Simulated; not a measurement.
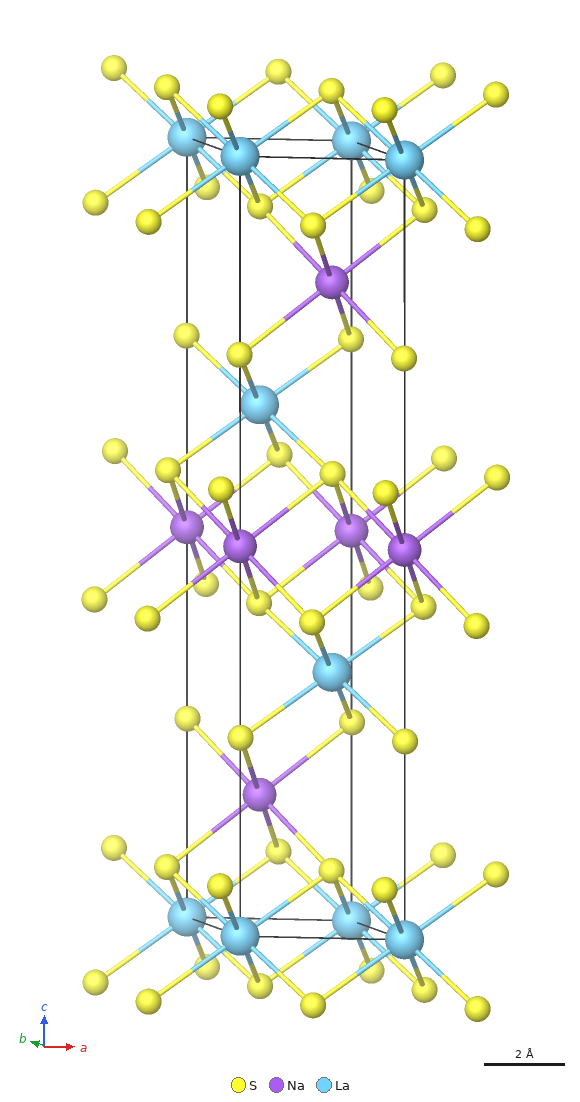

The image is a ball-and-stick drawing of a crystal, viewed slightly off an axis. The frame is the drawn cell (a repeat of the simulation cell); atoms at its boundary are shown with their periodic copies. Some atoms of the next cells are drawn as well.

NaLaS$_{2}$, a = 4.225 Å, b = 4.185 Å, c = 19.847 Å, α = 90.00°, β = 90.00°, γ = 119.07°. Strictly the space group is P-1 (No. 2, within 0.01 Å). It is a distorted form of a rhombohedral (trigonal R) structure, space group R-3m (No. 166) within 0.25 Å: α-NaFeO₂ type. Its origin is a structure listed in the Materials Project. The cell was then strained or its atoms displaced on purpose. A calculation with the program used it as input.

This one geometry was computed with an electronic-structure code (DFT, plane waves, PAW) at three levels of theory: r2SCAN, PBE and HSE06. It was relaxed with r2SCAN and then strained.

> How does the band gap change with the level of theory?

PBE: a gap of 2.53 eV, indirect; r2SCAN: a gap of 2.89 eV, indirect; HSE06: a gap of 3.36 eV, indirect.

> Collect the results in a table.

| level | cutoff (eV) | k-mesh of the run's cell | gap (eV) | pressure (GPa) |
| --- | --- | --- | --- | --- |
| r2SCAN | 500 | 8×8×8 | 2.89 | 0.0 |
| PBE | 420 | 8×8×8 | 2.53 | 0.3 |
| HSE06 | 420 | 6×6×6 | 3.36 | -0.3 |

Gaps are taken on the k-mesh or band path of each run.

Wall-clock times with 4 atoms in the input: PBE single point, 9.2 s; r2SCAN single point, 20 s; HSE06 single point, 6.3 min. They ran on 4 threads of Arm Neoverse V2. Launch command: `dft run input.yaml --threads 4 --pin off --max-ram 4608MiB --backend cpu --events-out ev --progress --plain --runs-dir out`. Each time covers all that its run computed. The hosts were shared, so the times are rough. The program was a development build.
